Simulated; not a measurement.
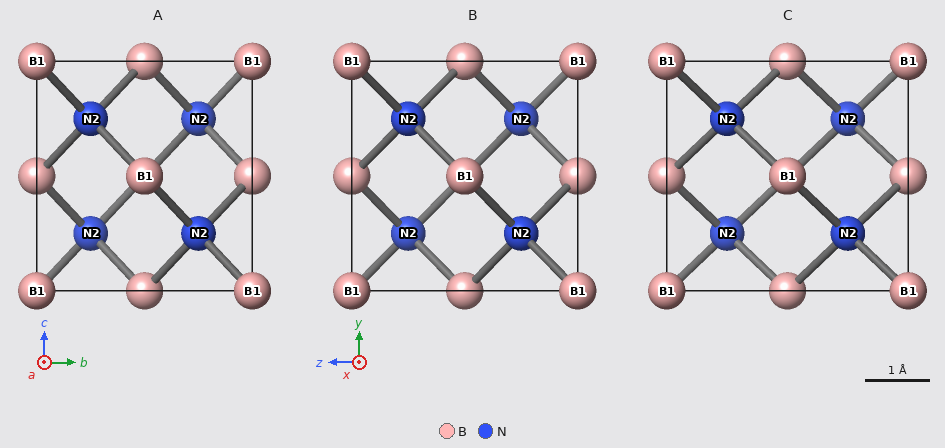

Frames of a one-coordinate scan of crystalline BN (F-43m). x, y and z are the Cartesian axes of the input. A ball-and-stick model of the conventional cell (4 times the calculation's cell), seen along the a axis. Lengths and directions refer to the drawn axes.

Level of theory: DFT PBE, scalar-relativistic, plane waves, PAW. Set-up: plane-wave cutoff 420 eV; k-point mesh 12 × 12 × 12; occupations gaussian; smearing width 0.05 eV; no spin polarisation. Energies (free energies at the smearing named) are counted from the relaxed crystal.

Q: What is being scanned?

A: The cell is strained along z alone, with the atoms kept at their fractional coordinates. In the frames the strain is −0.06 (A), −0.015 (B), 0.0525 (C). Their energies are 54.3 meV/atom, 3.2 meV/atom, 38.2 meV/atom.

Cost: 10 of the runs behind this (PBE single point; inputs of 2 atoms) took 0.79 to 2.4 s of wall time each (median 1.6 s), on one thread of Arm Neoverse V2. The hosts were shared with other jobs. The program was a development build.
